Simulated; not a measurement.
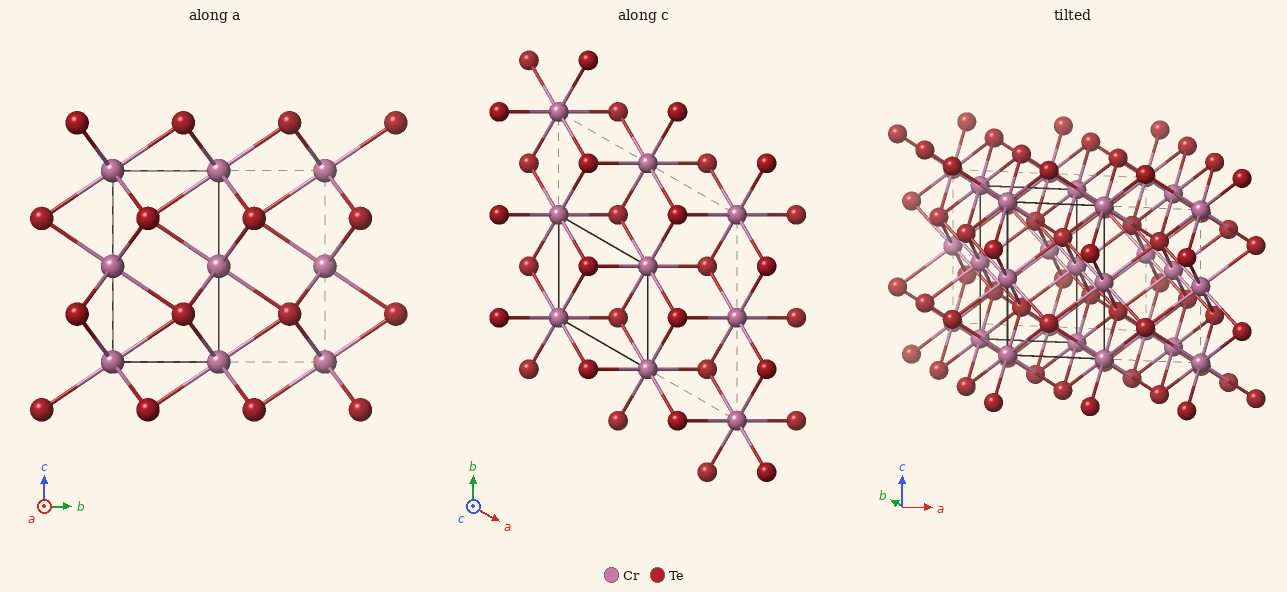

The crystal in a ball-and-stick representation, seen along the a axis, along the c axis and slightly off an axis. The solid frame is a single conventional unit cell within a 2×2×1 block. A few atoms beyond the faces are included.

Summary of the structure:

Formula: CrTe. The lattice is primitive hexagonal and the space group P6_3/mmc (No. 194). The prototype is nickel arsenide (NiAs) type. It has 4 atoms to the cell (2 Cr, 2 Te). About every Cr there are six Te in an octahedral arrangement. The coordination shell of Te holds six Cr in a distorted trigonal prismatic arrangement. The bonds build a three-dimensional framework.

The starting point was a structure as deposited in the Crystallography Open Database. Earlier steps of the study may have refined or changed the cell and positions. The program was used for an electronic-structure calculation on it.

At this level of theory the cell isn't at rest (compressed, at 4 GPa), so its distances can differ from those at equilibrium, the more so the softer the solid.

The PBE single point behind this (4 atoms in its input) took 44 s of wall time on one thread of Arm Neoverse V2, with a peak memory of 0.67 GiB. Launch command: `dft run input.yaml --threads 1 --pin off --max-ram 2560MiB --backend cpu --events-out ev --progress --plain --runs-dir out`. The host was shared with other jobs. The program was a development build.
